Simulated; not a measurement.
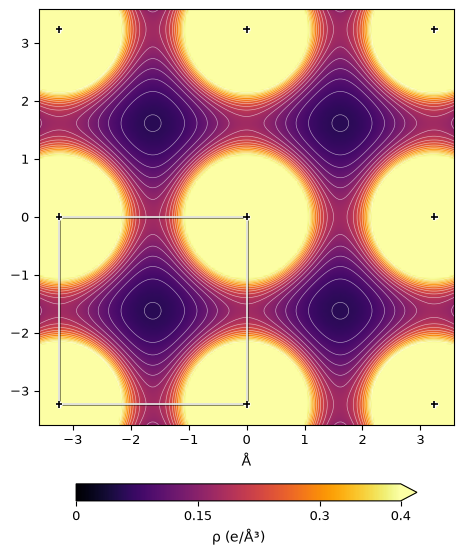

The valence charge density (pseudo) on a plane through atoms (crosses mark nuclei in the plane).

Method: DFT PBEsol, scalar-relativistic, plane waves, PAW.

Candidates:
A. Sn, a = 3.23 Å, b = 3.23 Å, c = 5.07 Å, α = 90.00°, β = 90.00°, γ = 90.00°. Space group I4/mmm.
B. Au, a = 3.08 Å, b = 3.08 Å, c = 3.40 Å, α = 90.00°, β = 90.00°, γ = 90.00°. Space group I4/mmm; a structure from a database of computed crystals, not necessarily the ambient phase; changed on purpose from its base cell (strain -0.050 along x and y, +0.050 along z, atoms carried along); computed pressure about 11 GPa in this cell; computed without spin polarisation.
C. Sn₅HO (slab), a = 3.23 Å, b = 5.07 Å, c = 26.35 Å, α = 90.00°, β = 90.00°, γ = 90.00°. Computed without spin polarisation.

Question: Which candidate gave the map?

Answer: Candidate A: Sn on the (001) plane of the conventional cell, which holds Sn. Sn–Sn (3.23 Å): ρ is about 0.17 e/Å³ halfway.

Cost: 3 timed runs behind this took 3.8 s to 7.2 min of wall time each, on 1 to 2 threads of various AMD EPYC and Intel Xeon processors. The hosts were shared with other jobs. The program was a development build.
